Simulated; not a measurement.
System: MgS (space group F-43m).

Calculation: plane-wave DFT, no spin polarisation; energies at scaled volumes of the given cell, shape and fractions fixed, counted from the fit's minimum, third-order Birch-Murnaghan fit. All runs: no spin polarisation.

k mesh 8×8×8; occupations Fermi–Dirac; smearing width 0.05 eV; potentials built-in PAW.

Settings that differ: PBEsol: density cutoff 1680 eV, wave cutoff 420 eV; LDA: density cutoff 1680 eV, wave cutoff 420 eV; r2SCAN: density cutoff 2000 eV, wave cutoff 500 eV.

Predict the pressure against volume, with one curve for each functional. The cases: PBEsol; LDA; r2SCAN.

The fitted equilibrium volumes, smallest first, are LDA 21.879, PBEsol 22.567, r2SCAN 22.689 Å³/atom. The fitted bulk moduli, smallest first, are PBEsol 57.7, r2SCAN 59.9, LDA 61.5 GPa. For PBEsol, the pressure falls from 3.49 GPa at volume 21.38 Å³/atom to −3.33 GPa at 24.10 Å³/atom, and changes sign near 22.57 Å³/atom. For LDA, the pressure falls from 1.50 GPa at volume 21.38 Å³/atom to −4.89 GPa at 24.10 Å³/atom, and changes sign near 21.88 Å³/atom.

PBEsol:
```csv
volume (Å³/atom),pressure (GPa)
21.38,3.49
21.83,2.05
22.29,0.74
22.74,-0.43
23.20,-1.50
23.65,-2.46
24.10,-3.33
```

LDA:
```csv
volume (Å³/atom),pressure (GPa)
21.38,1.50
21.83,0.14
22.29,-1.09
22.74,-2.19
23.20,-3.19
23.65,-4.08
24.10,-4.89
```

r2SCAN:
```csv
volume (Å³/atom),pressure (GPa)
21.38,4.03
21.83,2.50
22.29,1.12
22.74,-0.13
23.20,-1.26
23.65,-2.28
24.10,-3.21
```

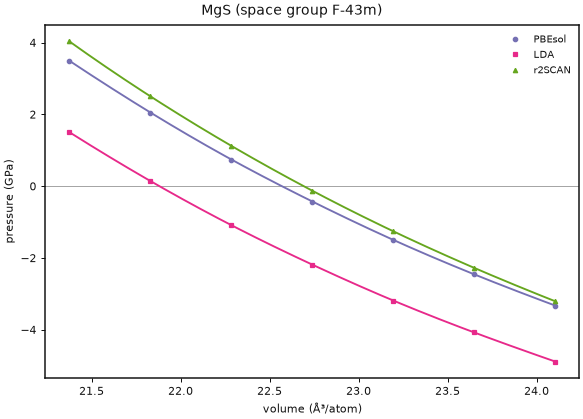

Wall time of the runs with 2 atoms in the input: PBEsol single point (7 runs), 4.1 to 6.4 s each; LDA single point (7 runs), 4.3 to 6.3 s each; r2SCAN single point (7 runs), 8.1 to 13 s each; PBEsol equation of state, 34 s; LDA equation of state, 39 s; r2SCAN equation of state, 77 s. They ran on 2 threads of Intel Xeon at 2.5 GHz (Skylake/Cascade Lake). This isn't a like-for-like benchmark. The hosts were shared, so the times are rough. The program was a development build.
